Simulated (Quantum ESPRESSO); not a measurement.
System: CsCl-type KF, space group Pm-3m (No. 221), 2 atoms in the cell. The cell is scaled uniformly. Quantum ESPRESSO 7.5; PBE, SSSP 1.3 efficiency PBE, no spin polarisation, no spin-orbit coupling, 8×8×8 k mesh, 816 eV cutoff, Fermi-Dirac smearing of 0.05 eV.

At 0.0 GPa the lowest conduction levels at the points plotted lie 6.27 eV (Γ), 8.47 eV (M) and 10.41 eV (R) above the valence top at M.

> How does each level move from −1.7 GPa to 2.3 GPa?

Γ rises by 0.83 eV, M rises by 0.33 eV and R rises by 0.56 eV. Straight lines through the points have slopes of +205 at Γ, +81 at M and +139 at R (meV per GPa). The lowest is the one at Γ, over the whole range, so among these points the gap stays indirect.

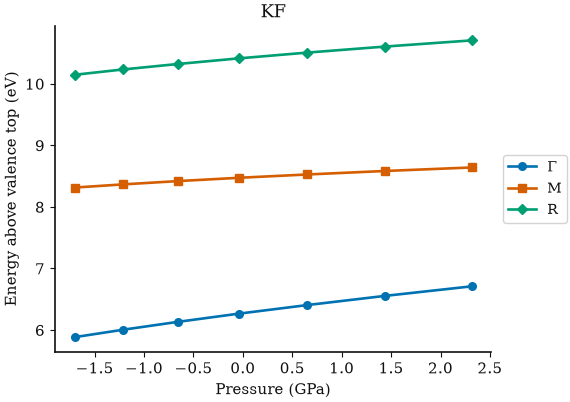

Lowest conduction level at each named k point, counted from the valence-band top at M.

| pressure | Γ (eV) | M (eV) | R (eV) | volume (Å³/atom) |
| --- | --- | --- | --- | --- |
| −1.7 GPa | 5.88 | 8.31 | 10.15 | 18.34 |
| −1.2 GPa | 6.01 | 8.37 | 10.23 | 18.00 |
| −0.7 GPa | 6.13 | 8.42 | 10.32 | 17.65 |
| 0.0 GPa | 6.27 | 8.47 | 10.41 | 17.31 |
| 0.7 GPa | 6.41 | 8.53 | 10.51 | 16.96 |
| 1.4 GPa | 6.55 | 8.58 | 10.60 | 16.61 |
| 2.3 GPa | 6.71 | 8.64 | 10.71 | 16.27 |

LDA, GGA and most meta-GGA functionals understate gaps. The usual form of KF is rocksalt. X is left out: the lowest level there has a kink along the series, as when two levels cross.

Timing: 7 timed runs behind this (PBE single point; inputs of 2 atoms) took 23 to 32 s of wall time each (median 24 s), on one thread of Intel Xeon Platinum 8259CL (Skylake/Cascade Lake). The hosts were shared with other jobs, which can slow a run.
